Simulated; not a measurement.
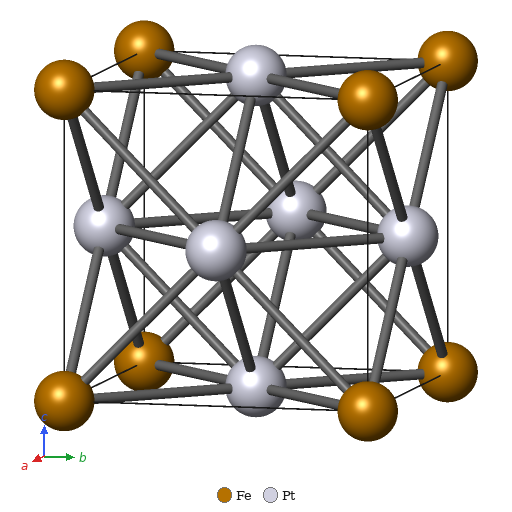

System: FePt₃, space group Pm-3m (No. 221). The picture shows the cell.

Structure:
```yaml
crystal:
  lattice:
    - [3.86400, 0.00000, 0.00000]
    - [0.00000, 3.86400, 0.00000]
    - [0.00000, 0.00000, 3.86400]
  atoms:
    - { symbol: Fe, position: [0.00000, 0.00000, 0.00000] }
    - { symbol: Pt, position: [0.00000, 0.50000, 0.50000] }
    - { symbol: Pt, position: [0.50000, 0.00000, 0.50000] }
    - { symbol: Pt, position: [0.50000, 0.50000, 0.00000] }
```

Input of one of the runs behind the figure:
```
crystal:
  lattice:
    - [3.864, 0.0, 0.0]
    - [0.0, 3.864, 0.0]
    - [0.0, 0.0, 3.864]
  atoms:
    - { symbol: Fe, position: [0.0, 0.0, 0.0], spin: 4.0 }
    - { symbol: Pt, position: [0.0, 0.5, 0.5] }
    - { symbol: Pt, position: [0.5, 0.0, 0.5] }
    - { symbol: Pt, position: [0.5, 0.5, 0.0] }
basis:
  ecutwfc: 420
kpoints:
  mp_grid: { grid: [12, 12, 12] }
hamiltonian:
  xc: pbe
scf:
  occupations: { method: gaussian, width: 0.1 }
  lower_state_search: "off"
output:
  forces: true
  stress: true
  eigenvalues: true
  populations: true
magnetization:
  spin_polarized: true
relax:
  adjacent_minimum: "off"
  f_tol: 0.01
  max_steps: 60
  cell: { stress_tol: 0.05 }
```

Command:
```bash
dft run input.yaml --threads 1 --pin off --max-ram 2560MiB --backend cpu --events-out ev --progress --plain --runs-dir out
```

How it was computed, with an electronic-structure code: several magnetic starts of one crystal ranked with cell and atoms relaxed in each order, signs over the magnetic atoms (u up, d down), a propagation vector with a half doubling the cell with reversed moments; plane-wave DFT of a periodic cell. Level: PBE.

- cell charge: 0 e
- exact exchange fraction: 0
- dispersion correction: none
- potentials: PAW default
- wave cutoff: 420 eV
- k mesh: 12x12x12
- k shift: none
- occupation rule: Gaussian
- occupation width: 0.1 eV

The k mesh is that of the cell as given; doubled cells use half as many points along the doubled vectors; key: 1 = non-magnetic; 2 = ferromagnetic; 3 = antiferromagnetic doubled q=(0 1/2 1/2).

Predict the energy above the lowest of each magnetic start.

Among these starts the lowest is no. 3; the next, no. 2, is 19 meV/atom higher. In rising order: no. 3 (0), no. 2 (19), no. 1 (294), in meV/atom. The largest site moment, in μB, is 0.000 for no. 1, 3.323 for no. 2 and 3.318 for no. 3. The final order is non-magnetic for no. 1, ferromagnetic for no. 2 and antiferromagnetic for no. 3.

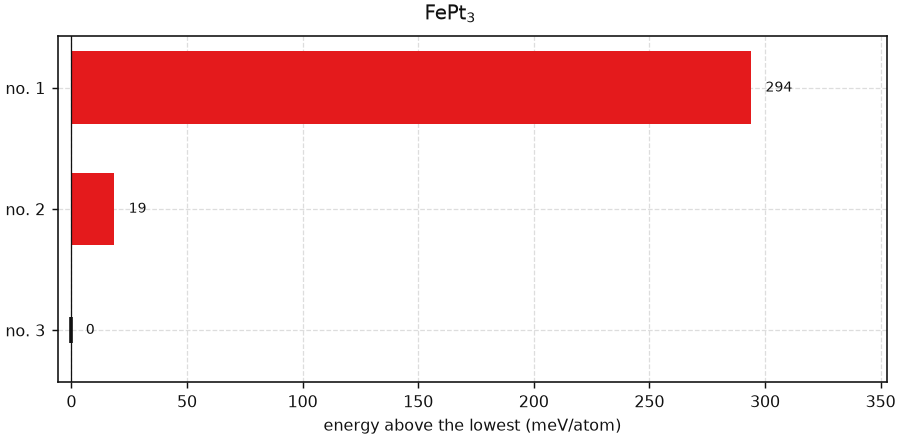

Run times: 3 timed runs behind this (PBE cell relaxation; inputs of 4 to 8 atoms) needed 40 s to 8.4 min of wall time each, on one thread of Arm Neoverse V2. The hosts were shared, and the program was a development build.
